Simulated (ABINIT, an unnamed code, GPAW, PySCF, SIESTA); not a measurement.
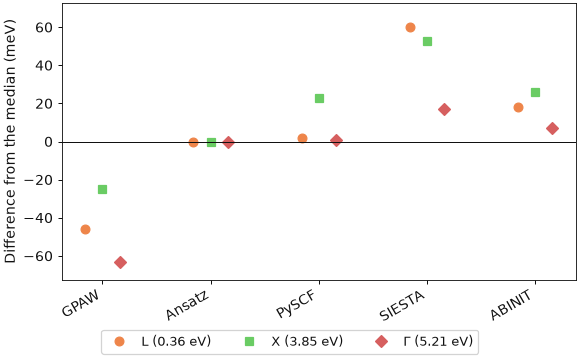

Lowest conduction level at each named k point, counted from the valence-band top at L, for rocksalt PbS, space group Fm-3m (No. 225), 2 atoms in the primitive cell; cubic a = 5.931 Å. Five programs ran PBE (no spin polarisation, no spin-orbit coupling) on the same cell and 6×6×6 k mesh. The plot shows each result less the median of the plane-wave runs, which the legend gives.

> What spread should one expect between these programs?

The plane-wave programs (unnamed code, GPAW and ABINIT) agree within 71 meV at these points. SIESTA departs by up to +60 meV (at L) and PySCF departs by up to +23 meV (at X).

| program | kind | valence electrons | L (eV) | X (eV) | Γ (eV) |
| --- | --- | --- | --- | --- | --- |
| GPAW | plane waves | 20 | 0.312 | 3.822 | 5.148 |
| unnamed code | plane waves | 20 | 0.358 | 3.847 | 5.211 |
| PySCF | local basis | 10 | 0.360 | 3.870 | 5.212 |
| SIESTA | local basis | 20 | 0.418 | 3.900 | 5.228 |
| ABINIT | plane waves | 20 | 0.376 | 3.873 | 5.218 |

Settings. GPAW PAW data sets (gpaw-data 1.2.1), 450 eV cutoff, Fermi-Dirac smearing of 0.05 eV (GPAW 26.7.0). Unnamed-code PAW, 420 eV cutoff, fixed occupations (unnamed code). DZVP-MOLOPT-SR/GTH-PBE (potentials made for PBE), Fermi-Dirac smearing of 0.05 eV (PySCF 2.14.0). PseudoDojo 0.4 standard (PBE files), DZP (energy shift 0.002 Ry) basis, Fermi-Dirac smearing of 0.05 eV (SIESTA 5.4.2). SPMS NC PBE v1.0, 490 eV cutoff, fixed occupations (ABINIT 10.8.3 (patched build)).

Spin-orbit coupling is left out, which matters for Pb and can close so small a gap. SIESTA and PySCF: the basis of atomic orbitals isn't converged, which shifts gaps and empty levels.

Wall times: PBE phonon run in the unnamed code, 22 s on 2 threads, on Arm Neoverse V1 or Arm Neoverse V2. The hosts were shared with other jobs. The unnamed code was a development build.
